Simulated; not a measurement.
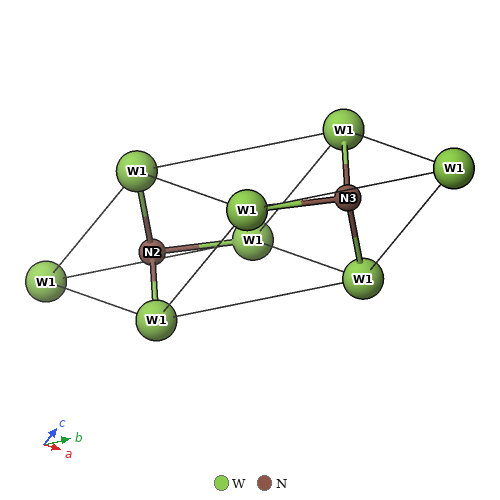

The system is WN₂ (R-3m, No. 166; 3 atoms in the cell); the picture shows the reference structure. The energy is mapped over volume and the cell's shape. Coordinates scanned: (1) volume per atom; (2) c/a of the conventional cell. Nothing is relaxed (fractional coordinates fixed). The grid has 5 × 5 points. Points are written as (first, second). Energies: meV/atom, counted from the lowest grid point. The band gap closes in part of the range. Method: DFT PBE+D3(BJ), scalar-relativistic, plane waves, PAW. Settings: cutoff 520 eV, k-mesh 15×15×15, gaussian smearing 0.03 eV, no spin polarisation.

Its coordinates:

```yaml
crystal:
  lattice:
    - [1.50303, 0.86777, 4.74092]
    - [-1.50303, 0.86777, 4.74092]
    - [0.00000, -1.73555, 4.74092]
  atoms:
    - { symbol: W, position: [0.00000, 0.00000, 0.00000] }
    - { symbol: N, position: [0.26018, 0.26018, 0.26018] }
    - { symbol: N, position: [0.73982, 0.73982, 0.73982] }
```

Range: volume per atom from 11.38 to 13.36 Å³; c/a of the conventional cell from 4.194 to 5.338.

Q: What will the energy surface look like?

A: The lowest grid point is at (12.37 Å³, 4.731). No other kind of well shows on this grid. The highest grid point, (11.38 Å³, 5.338), lies 240 meV/atom above the lowest. Round the minimum the valley is somewhat tilted: raising volume per atom shifts the best value of c/a of the conventional cell upwards (coupling k₁₂/√(k₁₁k₂₂) about −0.5).

| c/a of the conventional cell ↓, volume per atom → | 11.38 | 11.87 | 12.37 | 12.86 | 13.36 |
| --- | --- | --- | --- | --- | --- |
| 5.338 | 240 | 138 | 83 | 67 | 81 |
| 5.025 | 136 | 56 | 20 | 20 | 49 |
| 4.731 | 78 | 18 | 0 | 16 | 58 |
| 4.455 | 59 | 19 | 18 | 49 | 104 |
| 4.194 | 75 | 54 | 70 | 114 | 182 |

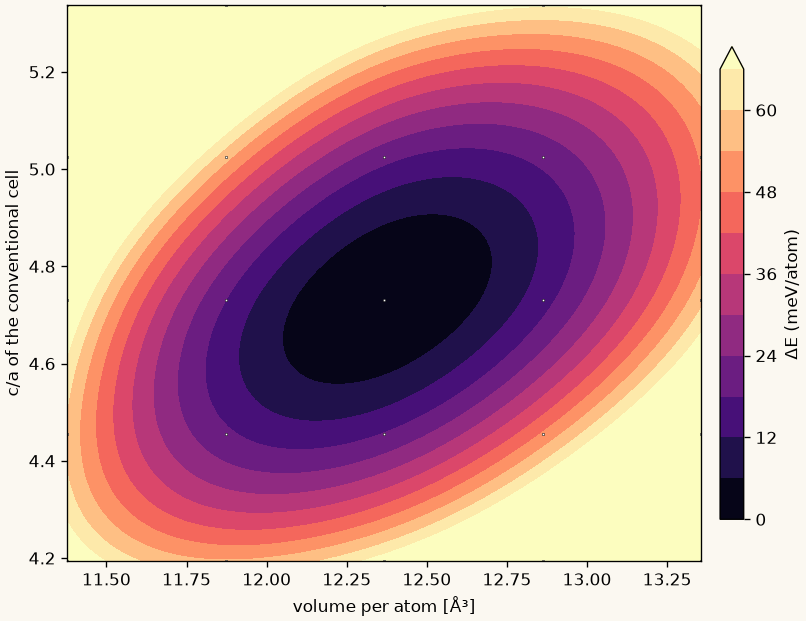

Drawn: filled contours, dots at the grid points, one colour for all values above the top of the scale. Between grid points the surface is interpolated.

Each point was launched as `dft run input.yaml --threads 1 --pin off --max-ram 2048MiB --backend cpu --events-out ev --progress --plain --runs-dir out`. Time for the 25 points that were run: 13 min on 1 thread of Arm Neoverse N1, with other jobs on the host.

PAW datasets: the set soft_1.
